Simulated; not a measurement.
## Geometry relaxation of SiO$_{2}$ (part 2 of 2)

The same run, continued: SiO$_{2}$ (9 atoms in the cell); DFT LDA, scalar-relativistic, plane waves, PAW, no spin polarisation; cutoff 420 eV, 6×6×4 k-mesh, Gaussian smearing of 0.02 eV. The structure derives from a Materials Project entry. It belongs to a series of runs on one base structure; here: strain along c alone, the other axes held, atoms relaxed: -2.0 %.

Geometry of the input (Å; fractional positions):
```
5.0387  0.0000  0.0000
-2.5193  4.3636  0.0000
0.0000  0.0000  5.4144
Si -0.0000  0.5000  0.3333
Si 0.5000  0.5000  0.6667
Si 0.5000  0.0000  0.0000
O  0.5859  0.7929  0.8333
O  0.7929  0.5859  0.5000
O  0.7929  0.2071  0.1667
O  0.4141  0.2071  0.8333
O  0.2071  0.4141  0.5000
O  0.2071  0.7929  0.1667
```

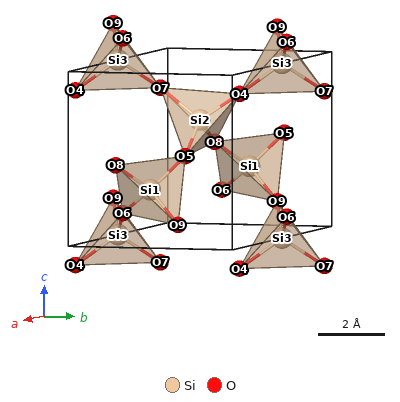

**Figure 1.** The geometry at step 3 of the log (polyhedral view of the cell of the calculation, seen at an oblique angle; polyhedra are completed across the faces of the cell; atoms are numbered from 1 in the order of the input).

```
SCF converged after 2 iterations
Free energy (F): -5168.010969 eV
Harris-Foulkes:  -5168.010969 eV  (|F-HF|=1.92e-9)
Internal energy: -5168.010969 eV  (E = F + TS)
E sigma→0 (E₀):  -5168.010969 eV
Fermi energy:    4.564909 eV
--- Per-component energies (eV) ---
  E_band       = -246.409764
  E_kinetic    = 1206.019406
  E_local      = -3138.854345  (includes V_loc(G=0)·N_el)
  E_nonlocal   = 378.020232
  E_hartree    = 1126.992779
  E_xc         = -603.124082
  E_vxc        = -705.844849  (∫ρ·V_xc dr)
  E_paw        = -2350.289653  (= ΣΔE_a)
  E_vpaw       = -239.754053  (= ΣTr[D̂ρ^β])
  E_aug_tail   = 0.016040  (compensation charges beyond the density's cutoff)
  E_ewald      = -1787.625867
  E_core_change = 0.834521  (= ΣΔE_core)
  E_smearing   = -0.000000  (= −TS)
  E_closure    = -0.000000  (closes the sum)
  Σ components = -5168.010969   (vs F -5168.010969, Δ=0.00e0)
--- Forces (eV/Å), atoms counted from 1 ---
  atom   1  Si     0.00000000    -0.00000000    -0.00000000
  atom   2  Si     0.00000000     0.00000000     0.00000000
  atom   3  Si     0.00000000     0.00000000     0.00000000
  atom   4  O     -0.00048243    -0.00027853     0.00000000
  atom   5  O     -0.00000000    -0.00055707     0.00000000
  atom   6  O     -0.00048243     0.00027853    -0.00000000
  atom   7  O      0.00048243     0.00027853    -0.00000000
  atom   8  O      0.00000000     0.00055707     0.00000000
  atom   9  O      0.00048243    -0.00027853    -0.00000000
  max |Σ_I F_I| component: 1.34e-17 eV/Å
--- Stress (GPa, compression-positive) ---
        2.543776      -0.000000       0.000000
       -0.000000       2.543776       0.000000
        0.000000       0.000000       4.054509
  P = ⅓ Tr σ = 3.0474 GPa (30.474 kbar)
--- Band table (eV; the first three rows and the last of 21) ---
  k-point 0: bands = ["-17.5271", "-15.9424", "-15.9424", "-15.3107", "-15.3062", "-15.3062", "-6.7965", "-6.7965", "-4.1292", "-3.6608", "-3.6115", "-3.6115", "-1.3051", "-1.1781", "-1.1781", "-0.8533", "0.0181", "0.0181", "0.0333", "0.7428", "0.7428", "1.2751", "1.2751", "1.5538", "7.3474", "10.6241", "10.6241", "10.9497", "10.9497", "12.1128", "12.6029", "14.2156", "14.7876"]
  k-point 1: bands = ["-17.4057", "-16.5382", "-15.4318", "-15.3170", "-15.3064", "-15.2980", "-7.6944", "-5.6552", "-4.1875", "-4.0403", "-3.8994", "-3.0809", "-1.2522", "-1.1677", "-0.9213", "-0.6844", "-0.2657", "-0.0974", "0.0033", "0.0373", "0.7225", "1.3093", "1.6281", "1.6976", "7.9154", "10.3099", "10.3779", "10.9588", "11.5513", "12.4978", "12.5064", "13.7281", "14.2735"]
  k-point 2: bands = ["-17.0584", "-17.0584", "-15.3218", "-15.2989", "-15.2989", "-15.2214", "-8.0427", "-4.5998", "-4.5998", "-4.2210", "-4.2210", "-2.8057", "-1.0325", "-1.0325", "-0.7784", "-0.5266", "-0.5266", "-0.3549", "-0.3549", "-0.0624", "0.4810", "1.5265", "1.7627", "1.7627", "9.2184", "9.2184", "10.1069", "11.6941", "11.6941", "12.1457", "13.4592", "13.4592", "13.6564"]
  k-point 20: bands = ["-16.9967", "-16.3013", "-16.3013", "-15.3155", "-15.3112", "-15.3112", "-6.2215", "-6.2215", "-5.2229", "-3.5596", "-3.5596", "-3.3355", "-1.5817", "-1.2486", "-1.2486", "-0.4632", "-0.2648", "-0.2648", "0.7708", "0.7708", "0.8595", "0.8675", "1.0745", "1.0745", "10.7013", "10.9781", "10.9781", "11.2464", "11.9903", "11.9903", "12.1046", "12.1046", "13.1114"]
--- Relaxed structure (4 steps of the walk, 4 accepted, 0 SCFs on fresh bases) ---
  F+E_penalty+E_count = -5168.01096875 eV   max|allowed force component| = 5.571e-4 eV/Å
  atoms:
    - { symbol: Si, position: [-2.7755575615628914e-17, 0.5, 0.3333333333333333] }
    - { symbol: Si, position: [0.5, 0.5, 0.6666666666666666] }
    - { symbol: Si, position: [0.5, -1.518383476056778e-20, 2.4701938448722665e-37] }
    - { symbol: O, position: [0.5873778879272566, 0.7936889439636282, 0.8333333333333333] }
    - { symbol: O, position: [0.7936889439636281, 0.5873778879272565, 0.5] }
    - { symbol: O, position: [0.7936889439636283, 0.20631105603637162, 0.16666666666666666] }
    - { symbol: O, position: [0.41262211207274324, 0.20631105603637165, 0.8333333333333333] }
    - { symbol: O, position: [0.2063110560363716, 0.4126221120727433, 0.5] }
    - { symbol: O, position: [0.20631105603637162, 0.7936889439636284, 0.16666666666666666] }
```

### Trajectory as extended XYZ (Å, eV, eV/Å), 4 frames, from step=1 to step=4
```
9
Lattice="5.0387 0.0000 0.0000 -2.5193 4.3636 0.0000 0.0000 0.0000 5.4144" Properties=species:S:1:pos:R:3:forces:R:3 step=1 energy=-5168.00961
Si   -1.2597    2.1818    1.8048    0.0000   0.0000   0.0000
Si    1.2597    2.1818    3.6096    0.0000   0.0000   0.0000
Si    2.5193    0.0000    0.0000    0.0000   0.0000   0.0000
O     0.9545    3.4601    4.5120    0.0614   0.0355   0.0000
O     2.5193    2.5567    2.7072    0.0000   0.0709   0.0000
O     3.4738    0.9035    0.9024    0.0614  -0.0355   0.0000
O     1.5649    0.9035    4.5120   -0.0614  -0.0355   0.0000
O     0.0000    1.8070    2.7072    0.0000  -0.0709   0.0000
O    -0.9545    3.4601    0.9024   -0.0614   0.0355   0.0000
9
Lattice="5.0387 0.0000 0.0000 -2.5193 4.3636 0.0000 0.0000 0.0000 5.4144" Properties=species:S:1:pos:R:3:forces:R:3 step=2 energy=-5168.00998
Si   -1.2597    2.1818    1.8048    0.0000   0.0000   0.0000
Si    1.2597    2.1818    3.6096    0.0000   0.0000   0.0000
Si    2.5193    0.0000    0.0000    0.0000   0.0000   0.0000
O     0.9553    3.4606    4.5120    0.0522   0.0302   0.0000
O     2.5193    2.5576    2.7072    0.0000   0.0603   0.0000
O     3.4746    0.9030    0.9024    0.0522  -0.0302   0.0000
O     1.5641    0.9030    4.5120   -0.0522  -0.0302   0.0000
O     0.0000    1.8060    2.7072    0.0000  -0.0603   0.0000
O    -0.9553    3.4606    0.9024   -0.0522   0.0302   0.0000
9
Lattice="5.0387 0.0000 0.0000 -2.5193 4.3636 0.0000 0.0000 0.0000 5.4144" Properties=species:S:1:pos:R:3:forces:R:3 step=3 energy=-5168.01097
Si   -1.2597    2.1818    1.8048    0.0000   0.0000   0.0000
Si    1.2597    2.1818    3.6096    0.0000   0.0000   0.0000
Si    2.5193    0.0000    0.0000    0.0000   0.0000   0.0000
O     0.9600    3.4634    4.5120   -0.0005  -0.0003   0.0000
O     2.5193    2.5631    2.7072    0.0000  -0.0005   0.0000
O     3.4794    0.9003    0.9024   -0.0005   0.0003   0.0000
O     1.5593    0.9003    4.5120    0.0005   0.0003   0.0000
O     0.0000    1.8005    2.7072    0.0000   0.0005   0.0000
O    -0.9600    3.4634    0.9024    0.0005  -0.0003   0.0000
9
Lattice="5.0387 0.0000 0.0000 -2.5193 4.3636 0.0000 0.0000 0.0000 5.4144" Properties=species:S:1:pos:R:3:forces:R:3 step=4 energy=-5168.01097
Si   -1.2597    2.1818    1.8048    0.0000   0.0000   0.0000
Si    1.2597    2.1818    3.6096    0.0000   0.0000   0.0000
Si    2.5193    0.0000    0.0000    0.0000   0.0000   0.0000
O     0.9600    3.4634    4.5120   -0.0005  -0.0003   0.0000
O     2.5193    2.5631    2.7072    0.0000  -0.0006   0.0000
O     3.4794    0.9003    0.9024   -0.0005   0.0003   0.0000
O     1.5593    0.9003    4.5120    0.0005   0.0003   0.0000
O     0.0000    1.8005    2.7072    0.0000   0.0006   0.0000
O    -0.9600    3.4634    0.9024    0.0005  -0.0003   0.0000
```

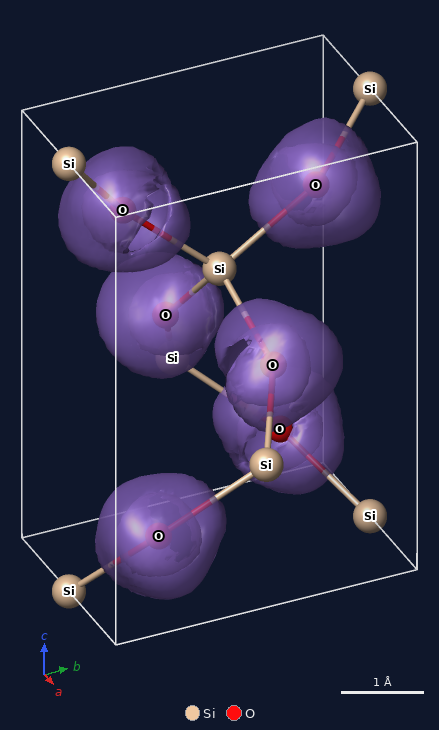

**Figure 2.** Isosurface of the electron localisation function at 0.8 (purple), seen slightly off an axis. Core shells and regions of very low density are left out. Sticks mark near contacts. The outline is the cell set on symmetry axes. Along the contacts the grid gives the following. The plotted fields are those of the smooth pseudo-waves, so they aren't physical inside the PAW spheres.

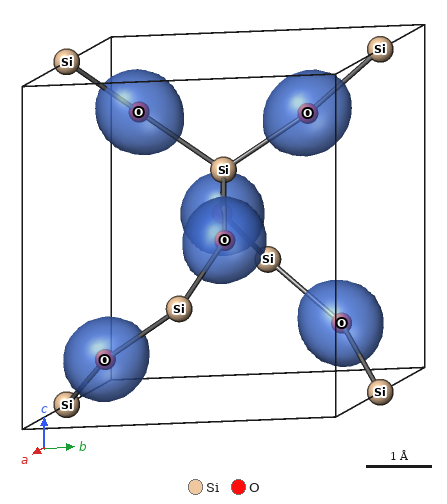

**Figure 3.** Isosurface of the valence pseudo-density at 1.5 e/Å³ (blue), seen slightly off an axis. Sticks mark near contacts. The outline is the cell set on symmetry axes. At this value the density breaks into separate islands; it holds about 50 % of the electrons treated as valence. It is pinched off along the Si–O (1.60 Å) contacts. On the grid the lowest density along these lines, outside the cores, is 1.1 e/Å³ (Si–O, 1.60 Å).

The LDA relaxation behind this (9 atoms in its input) needed 11 s on 2 threads of virtual AMD Turin (Zen 5), with a peak memory of 0.42 GiB. Command: `dft run input.yaml --threads 2 --pin off --max-ram 5120MiB --backend cpu --events-out ev --progress --plain --runs-dir out`. The host was shared, so the time is rough. The program was a development build.
